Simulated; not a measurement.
System: ZnO, space group F-43m (No. 216).

Structure:
```
Zn O
1.0
     0.00000    2.31450    2.31450
     2.31450    0.00000    2.31450
     2.31450    2.31450    0.00000
Zn O
1 1
Direct
  0.00000 0.00000 0.00000
  0.75000 0.75000 0.75000
```

Method: periodic Kohn-Sham DFT of a crystal at fixed atoms, scaled to the stated factor times the given cell; pressure positive in compression, energy less spherical unpolarised free atoms. Level: PBE.

| setting | value |
| --- | --- |
| method | all-electron LAPW |
| relativity | scalar |
| k mesh | 10×10×10 |
| occupations | Fermi–Dirac |
| smearing width | 0.02 eV |
| basis error target | 0.5 (meV/atom) |
| nucleus | Gaussian |

V(given) is 12.40 Å³/atom.

Predict the energy less free atoms and pressure against V/V(given). The V/V(given) takes the values 0.950, 0.975, 1.000, 1.025, 1.050.

A third-order Birch–Murnaghan fit gives V0 = 12.30 Å³/atom, B0 = 129 GPa and B′ = 4.6. The energy less free atoms is −4.4669 eV/atom at V/V(given) 0.950 and −4.4616 eV/atom at 1.050; the lowest computed point is at V/V(given) 1.000 (−4.4764 eV/atom), and no other minimum shows. The pressure falls from 6.2 GPa at V/V(given) 0.950 to −6.4 GPa at 1.050, and changes sign near 0.993.

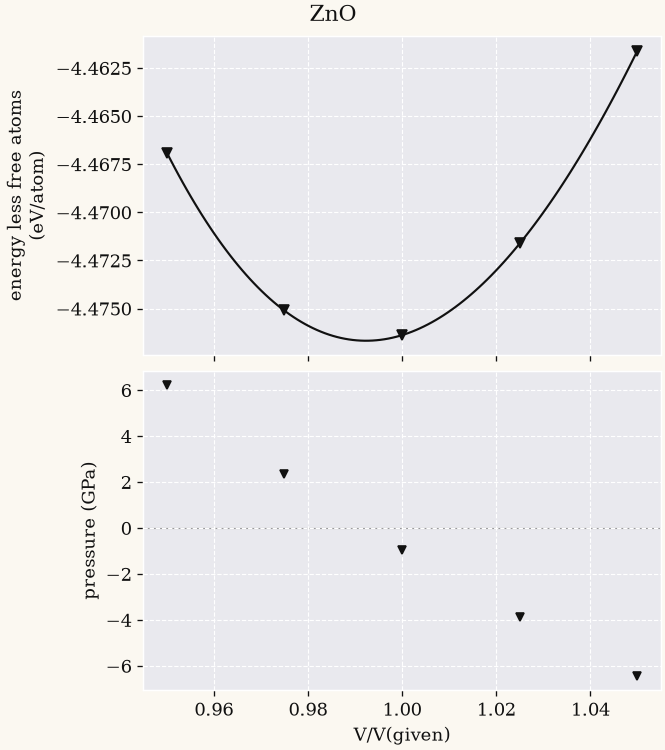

Timing: 5 timed runs behind this (inputs of 2 atoms) needed 5.1 to 6.6 s of wall time each (median 5.1 s), on one thread (processor not recorded). The program was a development build.
